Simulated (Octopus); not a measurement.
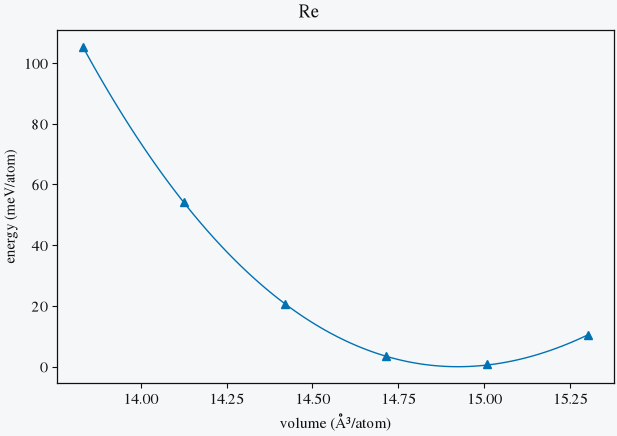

The plot gives the computed energy against volume for Re, space group P6_3/mmc (No. 194).

Cell as given: a = 2.761 Å, b = 2.761 Å, c = 4.458 Å, α = 90.00°, β = 90.00°, γ = 120.00°; 2 atoms.

Method: DFT on a real-space grid with pseudopotentials, no spin polarisation; energies at scaled volumes of the given cell, shape and fractions fixed, counted from the fit's minimum, third-order Birch-Murnaghan fit (Octopus 16.4). Level: PBE.

k mesh 11×11×6; occupations Fermi–Dirac; smearing width 0.05 eV; potentials pseudodojo_pbe; program settings grid points 21,21,34.

The numbers behind the figure:

```
volume (Å³/atom)  energy (meV/atom)
           13.83                105
           14.13                 54
           14.42                 21
           14.71                  3
           15.01                  1
           15.30                 11
```

Note: the atomic fractions, and in a volume scan the shape, are frozen while scaling, which makes layered, chain and framework solids too stiff.

Time and hardware: 7 timed runs behind this (PBE equation of state; inputs of 2 atoms) needed 10 to 64 min of wall time each (median 11 min), on one thread of Arm Neoverse V1. The hosts were shared, so the times are rough.
